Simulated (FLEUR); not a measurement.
**MgTe: 7 runs along one coordinate**

System: MgTe (Fm-3m, 2 atoms in the cell).
Method: Kohn-Sham DFT of a periodic cell, PBE, all-electron, no spin polarisation (FLEUR MaX-R8.1 (later development tree)).

The 7 runs differ only in the geometry, by an even scaling of the cell at fixed fractional positions. The structure derives from a Materials Project entry.

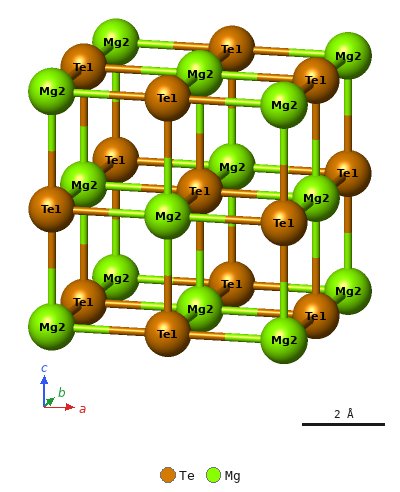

Figure 1. The structure of run 4 (ball-and-stick view of the cell 4 times as large as that of the calculation, set on its symmetry axes, seen slightly off an axis; atoms are numbered from 1 in the order of the input).

### Input of run 4
```
<?xml version="1.0" encoding="UTF-8" standalone="no"?>
<fleurInput fleurInputVersion="0.39">
   <comment>
      MgTe                                                                                                
   </comment>
   <calculationSetup>
      <cutoffs Kmax="3.8" Gmax="11.8" GmaxXC="11.8" numbands="0"/>
      <scfLoop itmax="60" minDistance="0.00001" maxIterBroyd="15" imix="Anderson" alpha="0.05" precondParam="0.0" spinf="2.0" sdNocoIR="T"/>
      <coreElectrons ctail="T" frcor="F" kcrel="0" coretail_lmax="0"/>
      <xcFunctional name="pbe" relativisticCorrections="F"/>
      <magnetism jspins="1"/>
      <soc l_soc="F" theta="0.0" phi="0.0" spav="F"/>
      <expertModes spex="0" secvar="F"/>
      <geometryOptimization l_f="T" forcealpha="1.0" forcemix="BFGS" epsdisp="0.0005" epsforce="0.0002"/>
      <ldaU l_linMix="F" mixParam="0.05" spinf="1.0"/>
   </calculationSetup>
   <cell>
      <bzIntegration valenceElectrons="32.0" mode="hist" fermiSmearingEnergy="0.00183747">
         <kPointListSelection listName="default-1"/>
         <!-- k-points included here -->
         <xi:include xmlns:xi="http://www.w3.org/2001/XInclude" href="kpts.xml"> </xi:include>
      </bzIntegration>
      <!-- symmetry operations included here -->
      <xi:include xmlns:xi="http://www.w3.org/2001/XInclude" href="sym.xml"> </xi:include>
      <bulkLattice scale="1.0">
         <bravaisMatrix>
            <row-1>    0.0000000000000000     5.6170128998701641     5.6170128998701641</row-1>
            <row-2>    5.6170128998701641     0.0000000000000000     5.6170128998701641</row-2>
            <row-3>    5.6170128998701641     5.6170128998701641     0.0000000000000000</row-3>
         </bravaisMatrix>
      </bulkLattice>
   </cell>
   <atomSpecies>
      <species name="Tellurium (Te)" element="Te" atomicNumber="52">
         <mtSphere radius="2.66" gridPoints="879" logIncrement="0.015"/>
         <atomicCutoffs lmax="11" lnonsphr="8"/>
         <electronConfig flipSpins="F">
            <coreConfig>(1s1/2) (2s1/2) (2p1/2) (2p3/2) (3s1/2) (3p1/2) (3p3/2) (4s1/2) (3d3/2) (3d5/2)</coreConfig>
            <valenceConfig>(4p1/2) (4p3/2) (5s1/2) (4d3/2) (4d5/2) (5p1/2) (5p3/2)</valenceConfig>
            <stateOccupation state="(5p1/2)" spinUp="0.666667" spinDown="0.666667"/>
            <stateOccupation state="(5p3/2)" spinUp="1.333333" spinDown="1.333333"/>
         </electronConfig>
         <energyParameters s="5" p="5" d="5" f="4"/>
         <lo type="SCLO" l="1" n="4" eDeriv="0"/>
         <lo type="SCLO" l="1" n="4" eDeriv="1"/>
         <lo type="SCLO" l="2" n="4" eDeriv="0"/>
         <lo type="SCLO" l="2" n="4" eDeriv="1"/>
         <lo type="SCLO" l="0" n="5" eDeriv="2"/>
         <lo type="SCLO" l="3" n="4" eDeriv="2"/>
      </species>
      <species name="Magnesium (Mg)" element="Mg" atomicNumber="12">
         <mtSphere radius="2.29" gridPoints="781" logIncrement="0.015"/>
         <atomicCutoffs lmax="9" lnonsphr="7"/>
         <electronConfig flipSpins="F">
            <coreConfig>(1s1/2)</coreConfig>
            <valenceConfig>(2s1/2) (2p1/2) (2p3/2) (3s1/2)</valenceConfig>
         </electronConfig>
         <energyParameters s="3" p="2" d="3" f="4"/>
         <lo type="SCLO" l="0" n="2" eDeriv="0"/>
         <lo type="HELO" l="1" n="3" eDeriv="0"/>
         <lo type="HELO" l="1" n="3" eDeriv="1"/>
         <lo type="SCLO" l="2" n="3" eDeriv="2"/>
         <lo type="SCLO" l="3" n="4" eDeriv="2"/>
      </species>
   </atomSpecies>
   <atomGroups>
      <atomGroup species="Tellurium (Te)">
         <relPos label="                   1">1.000/2.000 1.000/2.000 1.000/2.000</relPos>
         <force calculate="T" relaxXYZ="TTT"/>
      </atomGroup>
      <atomGroup species="Magnesium (Mg)">
         <relPos label="                   2">.0000000000 .0000000000 .0000000000</relPos>
         <force calculate="T" relaxXYZ="TTT"/>
      </atomGroup>
   </atomGroups>
   <output dos="F" band="F" slice="F">
      <checks vchk="F" cdinf="F"/>
      <bandDOS minEnergy="-.5*Htr" maxEnergy="0.5*Htr" sigma="0.015" storeEVData="T"/>
      <vacuumDOS vacdos="F" integ="F" star="F" nstars="0" locx1="0.0" locy1="0.0" locx2="0.0" locy2="0.0" nstm="0" tworkf="0.0"/>
      <unfoldingBand unfoldBand="F" supercellX="1" supercellY="1" supercellZ="1"/>
      <plotting iplot="0" polar="F">
         <plot TwoD="T" vec1="  1.0  0.0  0.0" vec2="  0.0  1.0  0.0" vec3="  0.0  0.0  1.0" zero="  0.0  0.0  0.0" file="plot"/>
      </plotting>
      <chargeDensitySlicing numkpt="0" minEigenval="0.0" maxEigenval="0.0" nnne="0" pallst="F"/>
      <specialOutput eonly="F"/>
      <moessbauerParams electricFieldGradient="T" isomerShift="T" coreHyperfine="T" valenceHyperfine="T"/>
      <magneticCircularDichroism mcd="F" energyLo="-10.0" energyUp="0.0"/>
   </output>
  <!-- We include the file relax.xml here to enable relaxations (see documentation) -->
  <xi:include xmlns:xi="http://www.w3.org/2001/XInclude" href="relax.xml"> <xi:fallback/> </xi:include>
</fleurInput>
```

Command:
```bash
inpgen -f crystal.txt -profile fastHighL; fleur_MPI
```

Run 6 has the same physical settings and fractional positions; its lattice vectors (Å) are:
```
   0.000000    3.011510    3.011510
   3.011510    0.000000    3.011510
   3.011510    3.011510    0.000000
```

### Results, with one run withheld

```tsv
run	volume per atom (Å³)	free energy per atom, from the lowest run given (meV)	gap on the mesh (eV)
1	24.686	24.22	0.49
2	25.211	12.55	0.47
3	25.736	4.94	0.46
4	26.262	0.83	0.45
5	26.787	0.00	0.44
6	27.312	?	?
7	27.837	6.76	0.42
```

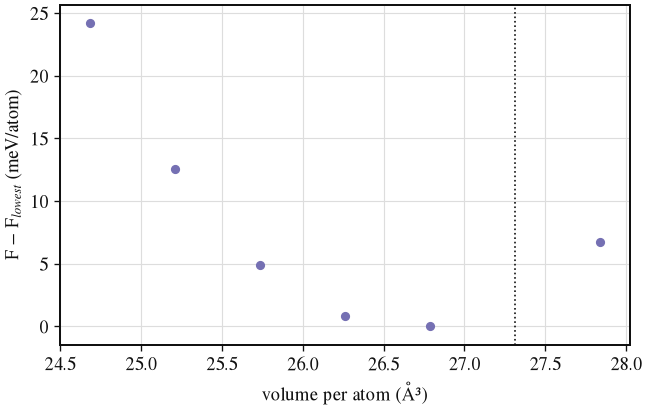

Figure 2. Free energy per atom of the runs given; the dotted line marks run 6.

What should run 6 give?

A cubic polynomial in V^(−2/3) (the Birch–Murnaghan form), fitted to the 6 runs given, misses them by at most 0.03 meV per atom. With x = V^(−2/3) − 0.11379 Å⁻², it reads F = 2.0572 + 2427 x + 6.9272e+05 x² + 9.6436e+05 x³ (meV per atom). At run 6 it gives 2.07 meV per atom, and the run itself gives 2.05. The fit has its minimum at 26.668 Å³ per atom, where V d²F/dV² gives 46.1 GPa: the bulk modulus at this level, since symmetry fixes the shape and the positions. The gap on the mesh goes, without turning, from 0.49 eV in run 1 to 0.42 eV in run 7; run 6 has 0.43 eV. These are gaps of this functional on this mesh, which can miss the band edges; they aren't the measured gap.

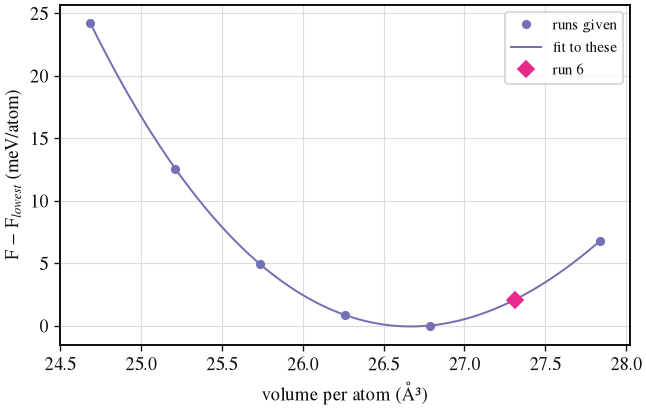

Figure 3. The fit and the withheld run.

### Output (run 6)
```
Welcome to FLEUR        (www.flapw.de)
      MaX-Release 8.1          (www.max-centre.eu)

 ========== k-point set info ==========
 Selected k-point list: default-1
 k-point list type: mesh
 8 x 8 x 8
 Number of k points: 29

 ------------Calculation Setup---------------------------
 Number of MPI-tasks      :            1
 Number of PE/node        :            1
 Number of OMP-threads    :            1
 Most efficient MPI parallelization for:
           1          29
 Additional eigenvalue parallelization possible
 Number of basis functions:          444
 Approximate size of matrices (H+S) per k-point:         0.003 GB
 --------------------------------------------------------

 Iteration:     1   Distance:       4.99805676 me/bohr^3

 Iteration:     2   Distance:       4.67617460 me/bohr^3

 Iteration:     3   Distance:       1.93821276 me/bohr^3

 Iteration:     4   Distance:       0.79482246 me/bohr^3

 Iteration:     5   Distance:       0.65762434 me/bohr^3

 Iteration:     6   Distance:       0.08775879 me/bohr^3

 Iteration:     7   Distance:       0.09729439 me/bohr^3

 Iteration:     8   Distance:       0.01699384 me/bohr^3

 Iteration:     9   Distance:       0.00488281 me/bohr^3

 Iteration:    10   Distance:       0.00363688 me/bohr^3

 Iteration:    11   Distance:       0.00052341 me/bohr^3

 Iteration:    12   Distance:       0.00039514 me/bohr^3

 Iteration:    13   Distance:       0.00004412 me/bohr^3

 Iteration:    14   Distance:       0.00000313 me/bohr^3

 ********************************************************************
 Run finished successfully
 Stop message:
   all done
 ********************************************************************
```

Wall-clock times with 2 atoms in the input: PBE equation of state (6 runs), 25 to 28 s each; PBE single point, 45 s. They ran on one thread of Arm Neoverse V2. The times give a sense of scale, and aren't a controlled comparison. The hosts were shared with other jobs.
